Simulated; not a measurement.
**Two runs on HfZn₂**

System: HfZn₂ (Fd-3m, 6 atoms in the cell).
Method of the first run: DFT PBEsol, scalar-relativistic, plane waves, PAW, no spin polarisation.

The structure derives from an entry of the Crystallography Open Database. Text and figures count atoms from 1; the logs count them from 0 in places.

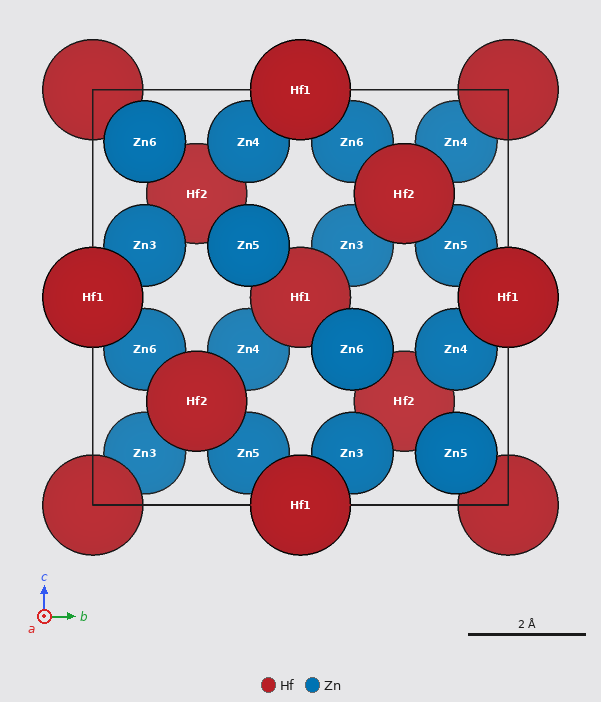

**Figure 1.** The input geometry (spheres-only view of the cell 4 times as large as that of the calculation, set on its symmetry axes, along the a axis; atoms are numbered from 1 in the order of the input). An atom can appear more than once, as a periodic image.

## Input file, the first run
```yaml
crystal:
  lattice:
    - [0.0, 3.5799882938, 3.5799882938]
    - [3.5799882938, 0.0, 3.5799882938]
    - [3.5799882938, 3.5799882938, 0.0]
  atoms:
    - { symbol: Hf, position: [0.5, 0.5, 0.5] }
    - { symbol: Hf, position: [0.75, 0.75, 0.75] }
    - { symbol: Zn, position: [0.125, 0.125, 0.125] }
    - { symbol: Zn, position: [0.625, 0.125, 0.125] }
    - { symbol: Zn, position: [0.125, 0.125, 0.625] }
    - { symbol: Zn, position: [0.125, 0.625, 0.125] }
basis:
  ecutwfc: 420
kpoints:
  mp_grid: { grid: [8, 8, 8] }
hamiltonian:
  xc: pbesol
scf:
  occupations: { method: gaussian, width: 0.1 }
output:
  forces: true
  stress: true
  eigenvalues: true
```

Launched with:
```bash
dft run input.yaml --threads 1 --pin off --max-ram 2560MiB --backend cpu --events-out ev --progress --plain --runs-dir out
```

Hardware: 1 thread of Arm Neoverse V1, 24 GiB of memory available, shared host.

## Output, shortened to warnings, some set-up lines, iterations and results (the first run)
```
Basis set: ecut = 420 eV, 1807 PW (Γ), exchange–correlation on 72×72×72 points (8 copies of the dense FFT grid, shifted against one another)
Symmetry: 48 space group operations
k-points: 29 of 512
Initial density: superposition of atomic densities (neutral atoms: chi_scale 0, normalization atom), corrected by the library's trained network
[...]
SCF iter   1: F=—  HF=-44321.097504 eV  |F-HF|=—  |Δ(HF+E_count)|=         —  Δρ=5.19e-3  dr2=3.66e-2  ethr=1.77e-3  ⟨swp⟩=5.8  Hψ=5868  notcnv=0  defer=8
SCF iter   2: F=—  HF=-44321.090869 eV  |F-HF|=—  |Δ(HF+E_count)|=   6.63e-3  Δρ=2.40e-3  dr2=1.41e-2  ethr=3.66e-5  ⟨swp⟩=2.0  Hψ=2609  notcnv=0  defer=9
SCF iter   3: F=—  HF=-44321.088404 eV  |F-HF|=—  |Δ(HF+E_count)|=   2.47e-3  Δρ=1.81e-3  dr2=2.82e-3  ethr=1.41e-5  ⟨swp⟩=2.0  Hψ=2421  notcnv=0  defer=9
SCF iter   4: F=—  HF=-44321.087386 eV  |F-HF|=—  |Δ(HF+E_count)|=   1.02e-3  Δρ=4.08e-4  dr2=1.49e-4  ethr=2.82e-6  ⟨swp⟩=2.0  Hψ=2505  notcnv=0  defer=9
SCF iter   5: F=—  HF=-44321.087379 eV  |F-HF|=—  |Δ(HF+E_count)|=   6.17e-6  Δρ=2.73e-4  dr2=7.08e-5  ethr=1.49e-7  ⟨swp⟩=2.0  Hψ=3007  notcnv=0  defer=9
SCF iter   6: F=—  HF=-44321.087351 eV  |F-HF|=—  |Δ(HF+E_count)|=   2.86e-5  Δρ=6.05e-5  dr2=4.18e-6  ethr=7.08e-8  ⟨swp⟩=2.0  Hψ=3070  notcnv=0  defer=9
SCF iter   7: F=—  HF=-44321.087351 eV  |F-HF|=—  |Δ(HF+E_count)|=   2.82e-7  Δρ=1.93e-5  dr2=3.10e-7  ethr=4.18e-9  ⟨swp⟩=2.0  Hψ=3129  notcnv=0  defer=9
SCF iter   8: F=-44321.087351 eV  HF=-44321.087351 eV  |F-HF|=2.50e-8  |Δ(HF+E_count)|=   1.59e-7  Δρ=4.74e-6  dr2=3.47e-8  ethr=1.00e-10  ⟨swp⟩=9.7  Hψ=8108  notcnv=0
SCF 1 converged in 8 iterations: F = -44321.087351 eV  dr2 = 3.47e-8
SCF converged after 8 iterations
Free energy (F): -44321.087351 eV
Harris-Foulkes:  -44321.087351 eV  (|F-HF|=2.50e-8)
Internal energy: -44321.043135 eV  (E = F + TS)
E sigma→0 (E₀):  -44321.065243 eV
Entropy (-TS):   -0.044216 eV (-7.369 meV/atom)
Fermi energy:    16.813024 eV
--- Per-component energies (eV) ---
  E_band       = 409.817615
  E_kinetic    = 1381.418585
  E_local      = -15702.256735  (includes V_loc(G=0)·N_el)
  E_nonlocal   = -43.467479
  E_hartree    = 7114.151849
  E_xc         = -1148.151687
  E_vxc        = -754.963467  (∫ρ·V_xc dr)
  E_paw        = -20751.308264  (= ΣΔE_a)
  E_vpaw       = 1300.775735  (= ΣTr[D̂ρ^β])
  E_aug_tail   = -0.001462  (compensation charges beyond the density's cutoff)
  E_ewald      = -15177.119545
  E_core_change = 5.691603  (= ΣΔE_core)
  E_smearing   = -0.044216  (= −TS)
  E_closure    = -0.000000  (closes the sum)
  Σ components = -44321.087351   (vs F -44321.087351, Δ=0.00e0)
--- Forces (eV/Å), atoms counted from 1 ---
  atom   1  Hf    -0.00000000    -0.00000000     0.00000000
  atom   2  Hf     0.00000000     0.00000000    -0.00000000
  atom   3  Zn     0.00000000     0.00000000    -0.00000000
  atom   4  Zn     0.00000000    -0.00000000     0.00000000
  atom   5  Zn     0.00000000    -0.00000000     0.00000000
  atom   6  Zn     0.00000000    -0.00000000     0.00000000
  max |Σ_I F_I| component: 9.25e-18 eV/Å
--- Stress (GPa, compression-positive) ---
        4.047602      -0.000000      -0.000000
        0.000000       4.047602       0.000000
       -0.000000      -0.000000       4.047602
  P = ⅓ Tr σ = 4.0476 GPa (40.476 kbar)
```

The input of the second run differs as follows (lines with − go, lines with + come):
```diff
-    - [0.0, 3.5799882938, 3.5799882938]
-    - [3.5799882938, 0.0, 3.5799882938]
-    - [3.5799882938, 3.5799882938, 0.0]
+    - [0.0, 3.5045976002, 3.5045976002]
+    - [3.5045976002, 0.0, 3.5045976002]
+    - [3.5045976002, 3.5045976002, 0.0]
```

What does this change do to the results?

With the same functional and potentials, the second run lies 52.8 meV per atom higher. The pressure goes from 4.05 to 14.39 GPa. The volume per atom goes from 15.29 to 14.35 Å³. The cell is scaled evenly with the atoms at fixed fractional positions, so −ΔP/Δ ln V estimates the bulk modulus midway between the two volumes: about 160 GPa. The number of SCF iterations is the same. The plane waves at Γ go from 1807 to 1687.

## Output, shortened to warnings, some set-up lines, iterations and results (the second run)
```
Basis set: ecut = 420 eV, 1687 PW (Γ), exchange–correlation on 72×72×72 points (8 copies of the dense FFT grid, shifted against one another)
Symmetry: 48 space group operations
k-points: 29 of 512
Initial density: superposition of atomic densities (neutral atoms: chi_scale 0, normalization atom), corrected by the library's trained network
[...]
SCF iter   1: F=—  HF=-44320.780553 eV  |F-HF|=—  |Δ(HF+E_count)|=         —  Δρ=5.41e-3  dr2=3.26e-2  ethr=1.77e-3  ⟨swp⟩=5.9  Hψ=6044  notcnv=0  defer=10
SCF iter   2: F=—  HF=-44320.774198 eV  |F-HF|=—  |Δ(HF+E_count)|=   6.35e-3  Δρ=2.55e-3  dr2=1.37e-2  ethr=3.26e-5  ⟨swp⟩=2.0  Hψ=2616  notcnv=0  defer=10
SCF iter   3: F=—  HF=-44320.771771 eV  |F-HF|=—  |Δ(HF+E_count)|=   2.43e-3  Δρ=1.92e-3  dr2=3.21e-3  ethr=1.37e-5  ⟨swp⟩=2.0  Hψ=2401  notcnv=0  defer=10
SCF iter   4: F=—  HF=-44320.770644 eV  |F-HF|=—  |Δ(HF+E_count)|=   1.13e-3  Δρ=3.93e-4  dr2=1.22e-4  ethr=3.21e-6  ⟨swp⟩=2.0  Hψ=2481  notcnv=0  defer=10
SCF iter   5: F=—  HF=-44320.770627 eV  |F-HF|=—  |Δ(HF+E_count)|=   1.77e-5  Δρ=2.50e-4  dr2=6.18e-5  ethr=1.22e-7  ⟨swp⟩=2.2  Hψ=2838  notcnv=0  defer=10
SCF iter   6: F=—  HF=-44320.770611 eV  |F-HF|=—  |Δ(HF+E_count)|=   1.56e-5  Δρ=5.07e-5  dr2=2.79e-6  ethr=6.18e-8  ⟨swp⟩=2.0  Hψ=2901  notcnv=0  defer=10
SCF iter   7: F=—  HF=-44320.770612 eV  |F-HF|=—  |Δ(HF+E_count)|=   9.55e-7  Δρ=1.48e-5  dr2=1.65e-7  ethr=2.79e-9  ⟨swp⟩=2.0  Hψ=3125  notcnv=0  defer=10
SCF iter   8: F=-44320.770612 eV  HF=-44320.770612 eV  |F-HF|=3.05e-8  |Δ(HF+E_count)|=   8.34e-8  Δρ=4.73e-6  dr2=3.80e-8  ethr=1.00e-10  ⟨swp⟩=9.8  Hψ=8189  notcnv=0
SCF 1 converged in 8 iterations: F = -44320.770612 eV  dr2 = 3.80e-8
SCF converged after 8 iterations
Free energy (F): -44320.770612 eV
Harris-Foulkes:  -44320.770612 eV  (|F-HF|=3.05e-8)
Internal energy: -44320.727368 eV  (E = F + TS)
E sigma→0 (E₀):  -44320.748990 eV
Entropy (-TS):   -0.043244 eV (-7.207 meV/atom)
Fermi energy:    18.112143 eV
--- Per-component energies (eV) ---
  E_band       = 539.098594
  E_kinetic    = 1390.788472
  E_local      = -15183.236905  (includes V_loc(G=0)·N_el)
  E_nonlocal   = -45.166252
  E_hartree    = 6917.231744
  E_xc         = -1153.028088
  E_vxc        = -761.305665  (∫ρ·V_xc dr)
  E_paw        = -20749.397662  (= ΣΔE_a)
  E_vpaw       = 1303.548105  (= ΣTr[D̂ρ^β])
  E_aug_tail   = -0.001448  (compensation charges beyond the density's cutoff)
  E_ewald      = -15503.608831
  E_core_change = 5.691603  (= ΣΔE_core)
  E_smearing   = -0.043244  (= −TS)
  E_closure    = -0.000000  (closes the sum)
  Σ components = -44320.770612   (vs F -44320.770612, Δ=0.00e0)
--- Forces (eV/Å), atoms counted from 1 ---
  atom   1  Hf     0.00000000     0.00000000    -0.00000000
  atom   2  Hf     0.00000000     0.00000000    -0.00000000
  atom   3  Zn     0.00000000    -0.00000000     0.00000000
  atom   4  Zn     0.00000000    -0.00000000     0.00000000
  atom   5  Zn     0.00000000    -0.00000000    -0.00000000
  atom   6  Zn     0.00000000    -0.00000000     0.00000000
  max |Σ_I F_I| component: 2.08e-17 eV/Å
--- Stress (GPa, compression-positive) ---
       14.393703       0.000000      -0.000000
        0.000000      14.393703       0.000000
       -0.000000       0.000000      14.393703
  P = ⅓ Tr σ = 14.3937 GPa (143.937 kbar)
```

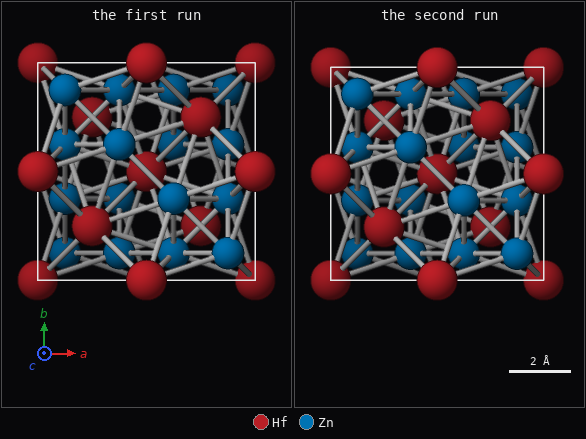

**Figure 2.** The two input geometries at one scale (ball-and-stick view of the cell 4 times as large as that of the calculation, set on its symmetry axes, along the c axis). The atoms keep their places relative to the cell (all moves are under 0.005 Å). Cell: a = b = c 7.160 → 7.009 Å (−2.1 %). Volume −6.2 %. Among the contacts that change: Hf–Hf 3.100 → 3.035 Å, Hf–Zn 2.968 → 2.906 Å, Zn–Zn 2.531 → 2.478 Å.

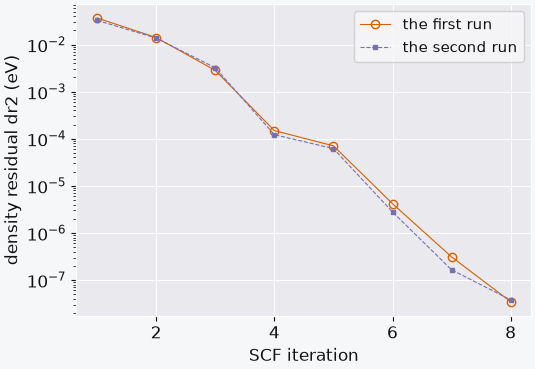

**Figure 3.** Convergence of the two runs: density residual dr2 against the SCF iteration. The first run takes 8 iterations in all, and the second run takes 8.

## The two runs side by side

```csv
quantity,the first run,the second run
outcome,converged,converged
free energy per atom (eV),−7386.8479,−7386.7951
"energy per atom, smearing taken to zero (eV)",−7386.8442,−7386.7915
gap on the mesh (eV),0.00,0.00
pressure (GPa),4.05,14.39
volume per atom (Å³),15.29,14.35
largest force (eV/Å),0.000,0.000
SCF iterations,8,8
irreducible k-points,29,29
plane waves at Γ,1807,1687
wall time (shared host),11 s,11 s
```

For both runs: Spin–orbit coupling is left out, which matters for Hf. For the second run: The cell is under a pressure of 14.4 GPa at this level, so it is not at its volume of zero pressure.
